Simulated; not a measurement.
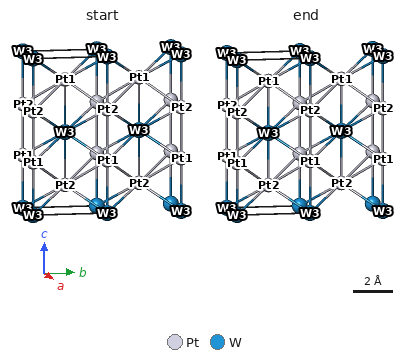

The structure of solid Pt2W (set up in Immm) before (left) and after (right) a relaxation, at one scale.

The picture is a ball-and-stick view of the conventional cell (2 times the calculation's cell), repeated 1 × 2 × 1 with one cell outlined, seen from a free direction. Lengths and directions refer to the drawn axes.

The run lets cell and atoms move.

Level of theory: Kohn-Sham DFT of a periodic cell, PBEsol with D3(BJ)-ATM, built-in PAW.

Input
```yaml
crystal:
  lattice:
    - [-1.38636625, 1.98220299, 4.153262805]
    - [1.38636625, -1.98220299, 4.153262805]
    - [1.38636625, 1.98220299, -4.153262805]
  atoms:
    - { symbol: Pt, position: [0.3367753, 0.3367753, 0.0] }
    - { symbol: Pt, position: [0.6632247, 0.6632247, 0.0] }
    - { symbol: W, position: [0.0, 0.0, 0.0] }
hamiltonian:
  xc: pbesol
  pseudopotentials: { kind: paw }
  dispersion: d3bjatm
kpoints:
  mp_grid: { grid: [12, 12, 12] }
scf:
  occupations: { method: fermi_dirac, width: 0.05 }
output:
  forces: true
  stress: true
  eigenvalues: true
relax:
  f_tol: 0.01
  max_steps: 40
  cell: { stress_tol: 0.05 }
```

Command:
```bash
dft run input.yaml --threads 2 --pin off --max-ram 5632MiB --backend cpu --events-out ev --progress --plain --runs-dir out
```

Question: Describe what moved and what it gained.

Answer: The atoms keep their places relative to the cell (all moves are under 0.005 Å). The volume changes by −3.4 %, with a 2.773 → 2.748 Å (−0.9 %), b 3.964 → 3.908 Å (−1.4 %), c 8.307 → 8.215 Å (−1.1 %). Near-neighbour distances that change, for instance: Pt1–Pt2 2.816 → 2.780 Å, Pt1–W3 2.797 → 2.765 Å, Pt1–W3 (another image) 2.773 → 2.740 Å, Pt1–Pt2 (another image) 2.712 → 2.686 Å. The space group stays Immm (No. 71). Over 3 accepted moves (5 points after the start) the energy falls by 18.3 meV per atom. Largest force component: 0.016 eV/Å at the start, under 0.0001 eV/Å at the end. Pressure: −10.87 GPa at the start and 0.01 GPa at the end. The line search rejected the trial step at point 1 of the run, counted from 0. The SCF was repeated once at an unchanged geometry on a basis and grid sized afresh for the cell, which shifted the energy by 0.2 meV per atom at most. At step 1 the optimiser overshot: the energy rose above the start, and later steps came back. The run took 45 s on 2 threads of Arm Neoverse V2 (shared host), peak memory 0.57 GiB.
